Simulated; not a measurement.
# Two runs on GaN

System: GaN (8 atoms in the cell).
Method of run 1: DFT PBE, scalar-relativistic, plane waves, PAW, PAW set soft_1, no spin polarisation.

The structure derives from an entry of the Crystallography Open Database. Text and figures count atoms from 1; the logs count them from 0 in places.

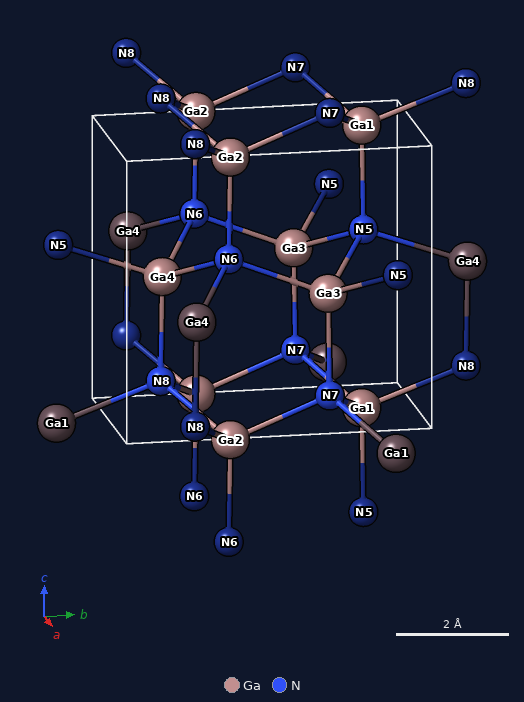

Figure 1. The structure (ball-and-stick view of the cell of the calculation, set on other vectors, seen slightly off an axis; neighbours outside the cell are drawn fainter; atoms are numbered from 1 in the order of the input).

Input, run 1:
```yaml
crystal:
  lattice:
    - [-3.2185392711, 0.0, 0.0]
    - [0.0, 0.0, -5.243377885]
    - [1.0e-10, -5.5746735437, 0.0]
  atoms:
    - { symbol: Ga, position: [0.5, 0.0017161505, 0.1733681131] }
    - { symbol: Ga, position: [0.0, -0.0037442058, 0.6599679944] }
    - { symbol: Ga, position: [0.0, 0.4962557942, 0.3400320056] }
    - { symbol: Ga, position: [0.5, 0.5017161505, 0.8266318869] }
    - { symbol: "N", position: [0.5, 0.6322968922, 0.1678080694] }
    - { symbol: "N", position: [0.0, 0.6346666217, 0.6655428461] }
    - { symbol: "N", position: [0.0, 0.1346666217, 0.3344571539] }
    - { symbol: "N", position: [0.5, 0.1322968922, 0.8321919306] }
basis:
  ecutwfc: 520.0
kpoints:
  mp_grid: { grid: [8, 6, 6] }
hamiltonian:
  xc: pbe
  pseudopotentials: { kind: paw, paw: { folder: soft_1 } }
scf:
  occupations: { method: gaussian, width: 0.05 }
output:
  forces: true
  stress: true
  eigenvalues: true
  write_density: true
  write_potential: true
  elf: true
  volumetric_format: npy
```

Command:
```bash
dft run input.yaml --threads 4 --pin off --max-ram 8192MiB --backend cpu --events-out ev --progress --plain --runs-dir out
```

Hardware: 4 threads of Intel Xeon (Sapphire Rapids), 32 GiB of memory available, shared host.

Output, shortened to warnings, some set-up lines, iterations and results (run 1):
```
Basis set: ecut = 520 eV, 2521 PW (Γ), exchange–correlation on 48×80×90 points (8 copies of the dense FFT grid, shifted against one another)
Symmetry: 4 space group operations
k-points: 80 of 288 (time reversal used)
Initial density: superposition of atomic densities (chi_scale 0.1, normalization cell, long waves kept (reshape's long-wave potential 0.02 eV rms))
[...]
SCF iter   1: F=—  HF=-16674.178944 eV  |F-HF|=—  |Δ(HF+E_count)|=         —  Δρ=1.09e-1  dr2=9.78e0  ethr=3.10e-3  ⟨swp⟩=5.2  Hψ=12010  notcnv=0  defer=1
SCF iter   2: F=—  HF=-16671.752041 eV  |F-HF|=—  |Δ(HF+E_count)|=    2.43e0  Δρ=4.62e-2  dr2=1.06e0  ethr=3.10e-3  ⟨swp⟩=2.6  Hψ=7535  notcnv=0  defer=274
SCF iter   3: F=—  HF=-16671.581554 eV  |F-HF|=—  |Δ(HF+E_count)|=   1.70e-1  Δρ=1.80e-2  dr2=2.22e-1  ethr=1.47e-3  ⟨swp⟩=2.0  Hψ=3612  notcnv=0  defer=274
SCF iter   4: F=—  HF=-16671.554163 eV  |F-HF|=—  |Δ(HF+E_count)|=   2.74e-2  Δρ=3.24e-3  dr2=1.23e-2  ethr=3.08e-4  ⟨swp⟩=3.0  Hψ=6492  notcnv=0  defer=274
SCF iter   5: F=—  HF=-16671.551305 eV  |F-HF|=—  |Δ(HF+E_count)|=   2.86e-3  Δρ=2.80e-3  dr2=4.57e-3  ethr=1.72e-5  ⟨swp⟩=2.0  Hψ=6476  notcnv=0  defer=274
SCF iter   6: F=—  HF=-16671.554385 eV  |F-HF|=—  |Δ(HF+E_count)|=   3.08e-3  Δρ=7.43e-4  dr2=4.16e-4  ethr=6.34e-6  ⟨swp⟩=2.9  Hψ=6502  notcnv=0  defer=274
SCF iter   7: F=—  HF=-16671.554721 eV  |F-HF|=—  |Δ(HF+E_count)|=   3.37e-4  Δρ=1.33e-4  dr2=1.86e-5  ethr=5.77e-7  ⟨swp⟩=2.0  Hψ=5983  notcnv=0  defer=274
SCF iter   8: F=—  HF=-16671.554827 eV  |F-HF|=—  |Δ(HF+E_count)|=   1.05e-4  Δρ=9.22e-5  dr2=7.68e-6  ethr=2.58e-8  ⟨swp⟩=2.0  Hψ=6400  notcnv=0  defer=274
SCF iter   9: F=—  HF=-16671.554825 eV  |F-HF|=—  |Δ(HF+E_count)|=   1.92e-6  Δρ=1.17e-5  dr2=1.15e-7  ethr=1.07e-8  ⟨swp⟩=2.0  Hψ=6031  notcnv=0  defer=274
SCF iter  10: F=-16671.554825 eV  HF=-16671.554825 eV  |F-HF|=5.64e-10  |Δ(HF+E_count)|=   1.79e-7  Δρ=5.00e-6  dr2=2.17e-8  ethr=1.39e-10  ⟨swp⟩=13.2  Hψ=23525  notcnv=0
SCF 1 converged in 10 iterations: F = -16671.554825 eV  dr2 = 2.17e-8
SCF converged after 10 iterations
Free energy (F): -16671.554825 eV
Harris-Foulkes:  -16671.554825 eV  (|F-HF|=5.64e-10)
Internal energy: -16671.554825 eV  (E = F + TS)
E sigma→0 (E₀):  -16671.554825 eV
Fermi energy:    10.131871 eV
--- Per-component energies (eV) ---
  E_band       = -49.908268
  E_kinetic    = 958.678493
  E_local      = -5766.064208  (includes V_loc(G=0)·N_el)
  E_nonlocal   = -217.657694
  E_hartree    = 3621.597052
  E_xc         = -487.777921
  E_vxc        = -521.762895  (∫ρ·V_xc dr)
  E_paw        = -8499.194799  (= ΣΔE_a)
  E_vpaw       = -1746.296630  (= ΣTr[D̂ρ^β])
  E_aug_tail   = -0.000076  (compensation charges beyond the density's cutoff)
  E_ewald      = -6281.135672
  E_smearing   = -0.000000  (= −TS)
  E_closure    = 0.000000  (closes the sum)
  Σ components = -16671.554825   (vs F -16671.554825, Δ=0.00e0)
--- Forces (eV/Å), atoms counted from 1 ---
  atom   1  Ga    -0.00000000     0.79070452    -0.32491445
  atom   2  Ga     0.00000000    -0.81987296    -1.14040835
  atom   3  Ga    -0.00000000     0.81987296    -1.14040835
  atom   4  Ga     0.00000000    -0.79070452    -0.32491445
  atom   5  N      0.00000000    -0.01366171     0.62154818
  atom   6  N      0.00000000    -0.04089788     0.84377491
  atom   7  N     -0.00000000     0.04089788     0.84377491
  atom   8  N     -0.00000000     0.01366171     0.62154818
  max |Σ_I F_I| component: 5.80e-7 eV/Å
--- Stress (GPa, compression-positive) ---
       -1.529197      -0.000000       0.000000
       -0.000000      -1.524292       0.000000
        0.000000       0.000000       4.516475
  P = ⅓ Tr σ = 0.4877 GPa (4.877 kbar)
```

The input of run 2 differs as follows (lines with − go, lines with + come):
```diff
-  ecutwfc: 520.0
+  ecutwfc: "44.1 Ry"
-  xc: pbe
+  xc: revpbe
-  write_density: true
-  write_potential: true
-  elf: true
-  volumetric_format: npy
```

Predict how the results change.

The total energies belong to different methods, so their difference says nothing on which is more stable or more accurate. The gap on the mesh goes from 1.61 to 1.64 eV. The pressure goes from 0.49 to 3.40 GPa. The functional changes from PBE to revPBE. The number of SCF iterations is the same. The plane waves at Γ go from 2521 to 3123.

Output, shortened to warnings, some set-up lines, iterations and results (run 2):
```
Basis set: ecut = 600.0110667240353 eV, 3123 PW (Γ), exchange–correlation on 54×90×90 points (8 copies of the dense FFT grid, shifted against one another)
Symmetry: 4 space group operations
k-points: 80 of 288 (time reversal used)
Initial density: superposition of atomic densities (chi_scale 0.1, normalization cell, long waves kept (reshape's long-wave potential 0.02 eV rms))
[...]
SCF iter   1: F=—  HF=-16694.244555 eV  |F-HF|=—  |Δ(HF+E_count)|=         —  Δρ=1.11e-1  dr2=9.95e0  ethr=3.10e-3  ⟨swp⟩=5.4  Hψ=11881  notcnv=0  defer=2
SCF iter   2: F=—  HF=-16691.816298 eV  |F-HF|=—  |Δ(HF+E_count)|=    2.43e0  Δρ=4.71e-2  dr2=1.10e0  ethr=3.10e-3  ⟨swp⟩=2.6  Hψ=7531  notcnv=0  defer=274
SCF iter   3: F=—  HF=-16691.666761 eV  |F-HF|=—  |Δ(HF+E_count)|=   1.50e-1  Δρ=1.81e-2  dr2=2.24e-1  ethr=1.53e-3  ⟨swp⟩=2.0  Hψ=3612  notcnv=0  defer=274
SCF iter   4: F=—  HF=-16691.656065 eV  |F-HF|=—  |Δ(HF+E_count)|=   1.07e-2  Δρ=3.24e-3  dr2=1.23e-2  ethr=3.12e-4  ⟨swp⟩=3.0  Hψ=6492  notcnv=0  defer=274
SCF iter   5: F=—  HF=-16691.656453 eV  |F-HF|=—  |Δ(HF+E_count)|=   3.88e-4  Δρ=2.98e-3  dr2=5.07e-3  ethr=1.71e-5  ⟨swp⟩=2.0  Hψ=6479  notcnv=0  defer=194
SCF iter   6: F=—  HF=-16691.660151 eV  |F-HF|=—  |Δ(HF+E_count)|=   3.70e-3  Δρ=1.10e-3  dr2=8.87e-4  ethr=7.04e-6  ⟨swp⟩=2.9  Hψ=6483  notcnv=0  defer=194
SCF iter   7: F=—  HF=-16691.661028 eV  |F-HF|=—  |Δ(HF+E_count)|=   8.77e-4  Δρ=2.72e-4  dr2=6.93e-5  ethr=1.23e-6  ⟨swp⟩=2.0  Hψ=6110  notcnv=0  defer=194
SCF iter   8: F=—  HF=-16691.661100 eV  |F-HF|=—  |Δ(HF+E_count)|=   7.19e-5  Δρ=1.28e-4  dr2=1.69e-5  ethr=9.63e-8  ⟨swp⟩=2.0  Hψ=6320  notcnv=0  defer=194
SCF iter   9: F=—  HF=-16691.661103 eV  |F-HF|=—  |Δ(HF+E_count)|=   3.08e-6  Δρ=1.58e-5  dr2=2.43e-7  ethr=2.35e-8  ⟨swp⟩=2.2  Hψ=6030  notcnv=0  defer=194
SCF iter  10: F=-16691.661103 eV  HF=-16691.661103 eV  |F-HF|=5.63e-9  |Δ(HF+E_count)|=   4.50e-7  Δρ=7.33e-6  dr2=4.57e-8  ethr=1.39e-10  ⟨swp⟩=10.1  Hψ=15998  notcnv=0
SCF 1 converged in 10 iterations: F = -16691.661103 eV  dr2 = 4.57e-8
SCF converged after 10 iterations
Free energy (F): -16691.661103 eV
Harris-Foulkes:  -16691.661103 eV  (|F-HF|=5.63e-9)
Internal energy: -16691.661103 eV  (E = F + TS)
E sigma→0 (E₀):  -16691.661103 eV
Fermi energy:    10.248382 eV
--- Per-component energies (eV) ---
  E_band       = -42.575161
  E_kinetic    = 958.797461
  E_local      = -5765.363307  (includes V_loc(G=0)·N_el)
  E_nonlocal   = -220.000461
  E_hartree    = 3623.993135
  E_xc         = -488.469339
  E_vxc        = -521.659621  (∫ρ·V_xc dr)
  E_paw        = -8519.070103  (= ΣΔE_a)
  E_vpaw       = -1742.335230  (= ΣTr[D̂ρ^β])
  E_aug_tail   = 0.000055  (compensation charges beyond the density's cutoff)
  E_ewald      = -6281.135672
  E_core_change = -0.412872  (= ΣΔE_core)
  E_smearing   = -0.000000  (= −TS)
  E_closure    = 0.000000  (closes the sum)
  Σ components = -16691.661103   (vs F -16691.661103, Δ=0.00e0)
--- Forces (eV/Å), atoms counted from 1 ---
  atom   1  Ga    -0.00000000     0.79720747    -0.33013639
  atom   2  Ga     0.00000000    -0.82661409    -1.15524089
  atom   3  Ga    -0.00000000     0.82661409    -1.15524089
  atom   4  Ga     0.00000000    -0.79720747    -0.33013639
  atom   5  N      0.00000000    -0.00715911     0.63250549
  atom   6  N      0.00000000    -0.04814714     0.85286453
  atom   7  N     -0.00000000     0.04814714     0.85286453
  atom   8  N     -0.00000000     0.00715911     0.63250549
  max |Σ_I F_I| component: 1.45e-5 eV/Å
--- Stress (GPa, compression-positive) ---
        1.324835      -0.000000      -0.000000
       -0.000000       1.327790       0.000000
        0.000000       0.000000       7.544355
  P = ⅓ Tr σ = 3.3990 GPa (33.990 kbar)
```

The two runs side by side:

| quantity | run 1 | run 2 |
| --- | --- | --- |
| outcome | converged | converged |
| free energy per atom (eV) | −2083.9444 | −2086.4576 |
| gap on the mesh (eV) | 1.61 | 1.64 |
| pressure (GPa) | 0.49 | 3.40 |
| largest force (eV/Å) | 1.405 | 1.421 |
| SCF iterations | 10 | 10 |
| irreducible k-points | 80 | 80 |
| plane waves at Γ | 2521 | 3123 |
| wall time (shared host) | 16 s | 14 s |
